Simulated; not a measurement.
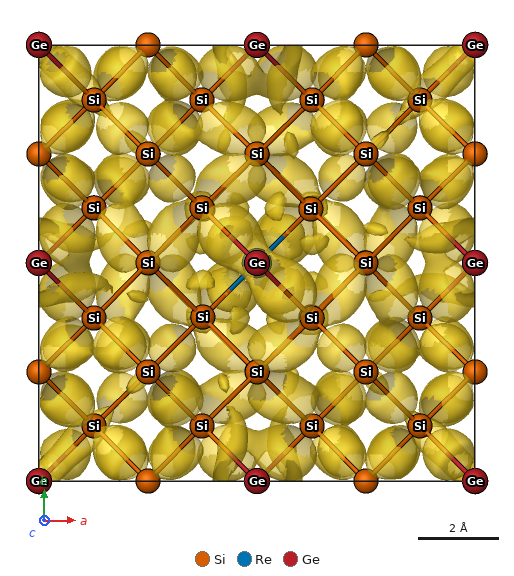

The picture shows: Re on a germanium site in Si7Ge (64-site supercell, charge +1 at the neutral defect's positions). Change of density from the neutral defect, for each electron removed, positive where density is lost: yellow surfaces at +0.0015, none at −0.0015 1/Å³, in the supercell (defect at the centre) seen along the c axis (the regions close to the nuclei are left out). Cores are masked to 0.8 Å (Si), 0.9 Å (Re) and 0.8 Å (Ge).

Host space group P-43m; k mesh 1×1×1 (Γ alone, too coarse to place levels well against the band edges), Gaussian smearing of 0.05 eV; spin-polarised; the charge is compensated by a uniform background, with no correction for the cell's size. The host cell comes from a database of computed structures, not from a measurement. The defect started at one place with small seeded moments; other sites and spin states weren't tried.

All numbers below come from an electronic-structure code, DFT PBE, scalar-relativistic, plane waves, PAW.

Core electrons are frozen (PAW), so the fields are smoothed inside the atomic spheres.

Q: Does the defect hold the charge?

A: The map is the change of the whole density, so it holds the host's screening as well as the carrier: under 10 % of it stands above the even share that like atoms far from the site hold, and about 10 % lies on the five atoms within 2.4 Å of the site, out of 64.
Shares are sums over atomic cells sized by the Bader volumes.
Neither charge state keeps a moment in this calculation; in the one with an odd electron count both spins share partly filled bands, which isn't shown to be the ground state.
The charged cell has no gap at its Fermi level and the moment changes by less than the charge: the charge is exchanged largely with partly filled bands or levels, so in this small cell it isn't a clean charge state of the defect, whatever the isolated defect does.
The neutral cell has no gap at its Fermi level: its highest electrons sit in a partly filled band, so moments needn't be whole; PBE's narrow gaps, its spreading of carriers and the small cell can add to this.

Run times: 2.4 min (charged defect), 1.9 s (perfect supercell) and 2.3 min (neutral defect), on 8 threads of Intel(R) Xeon(R) 6975P-C (Granite Rapids) (shared host).
